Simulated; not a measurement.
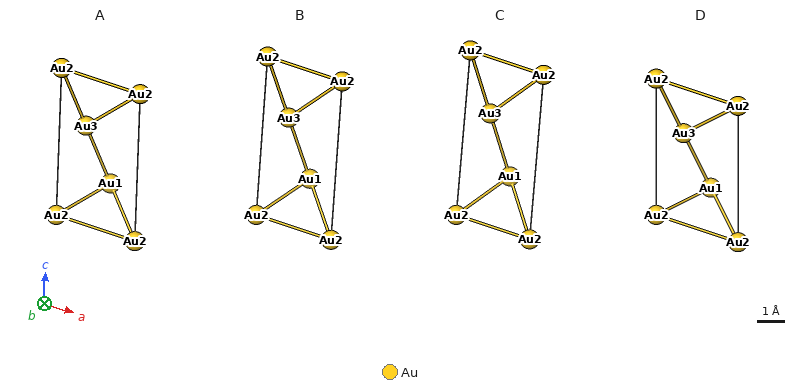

4 geometries from one relaxation of a crystal of Au (set up in Im-3m), in shuffled order. Style: ball-and-stick. Shown: the cell of the calculation, along the b axis.

Case: 0 of 3 Au sites taken by Cu, cell and atoms relaxed.

Computed with an electronic-structure code, DFT PBEsol, scalar-relativistic, plane waves, PAW. (plane-wave cutoff 420 eV; k-point mesh 14 × 14 × 14; occupations gaussian; smearing width 0.1 eV; no spin polarisation; cell and atoms relaxed; force threshold 0.015 eV/Å; at most 60 steps)

Order the frames from highest to lowest energy.

D, A, B, C. They are steps 0, 3, 5, 13, at +22.5 meV per atom, +16.6 meV per atom, +12.4 meV per atom relative to the last. Over 10 accepted moves (13 points after the start) the energy falls by 22.5 meV per atom. All forces vanish by symmetry, so only the cell relaxes. The pressure goes from 0.24 to 0.02 GPa. The line search rejected the trial step at point 6 of the run, counted from 0. At 2 points the geometry stayed and the basis and grid were re-selected for the new cell (energy shift of 6.0 meV per atom at most each time). No atom moves by more than 0.005 Å relative to the cell. Cell: a = b 3.242 → 2.907 Å (−10.3 %), c 5.376 → 6.380 Å (+18.7 %), α 107.5° → 103.2°, β 107.5° → 103.2°. Volume −0.2 %. Among the contacts that change: Au1–Au1 3.242 → 2.907 Å, Au1–Au2 2.808 → 2.877 Å. The space group (tolerance 0.01 Å) goes from Im-3m (No. 229) to I4/mmm (No. 139). Cost: 3.6 min on 1 thread of Intel(R) Xeon(R) Platinum 8488C (Sapphire Rapids) (shared host), peak memory 0.6 GiB.
